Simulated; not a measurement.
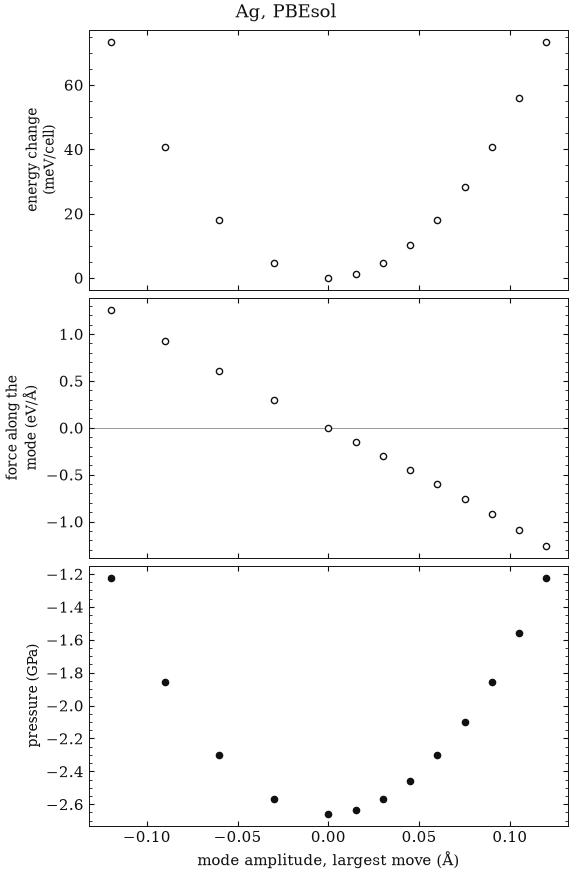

The picture above shows the energy change, force along the mode and pressure against mode amplitude for Ag, space group Fm-3m (No. 225).

Cell as given: a = 2.889 Å, b = 2.889 Å, c = 4.086 Å, α = 90.00°, β = 90.00°, γ = 90.00°; 2 atoms.

Calculation: a normal mode of the cell frozen into a crystal at growing amplitude, by plane-wave density functional theory with PAW datasets, free energies less that of the undisturbed cell, pressure positive in compression; scalar-relativistic. Level: PBEsol, no spin polarisation.

wave cutoff 420 eV; k mesh 16×16×12; occupations Gaussian; smearing width 0.15 eV; k shift (0, 0, 0) (mesh steps); start as given.

The points at mode amplitude −0.09, −0.03, 0.06 and 0.12 follow from computed ones by symmetry.

Tabulate the plotted points.

```
mode amplitude, largest move (Å)  energy change (meV/cell)  force along the mode (eV/Å)  pressure (GPa)
                          -0.120                      73.4                         1.26          -1.223
                          -0.090                      40.8                         0.92          -1.854
                          -0.060                      18.0                         0.60          -2.302
                          -0.030                       4.5                         0.30          -2.569
                           0.000                       0.0                         0.00          -2.658
                           0.015                       1.1                        -0.15          -2.636
                           0.030                       4.5                        -0.30          -2.569
                           0.045                      10.1                        -0.45          -2.458
                           0.060                      18.0                        -0.60          -2.302
                           0.075                      28.2                        -0.76          -2.101
                           0.090                      40.8                        -0.92          -1.854
                           0.105                      55.9                        -1.09          -1.562
                           0.120                      73.4                        -1.26          -1.223
```

Keep in mind: reference crystal is not relaxed.

Run times: 8 of the runs behind this (PBEsol single point; inputs of 2 atoms) took 4.1 to 9.4 s of wall time each (median 6.7 s), on 2 threads of Arm Neoverse V2. Launch command: `dft run input.yaml --threads 2 --pin off --max-ram 5120MiB --backend cpu --events-out ev --progress --plain --runs-dir out`. The hosts were shared, so the times are rough. The program was a development build.
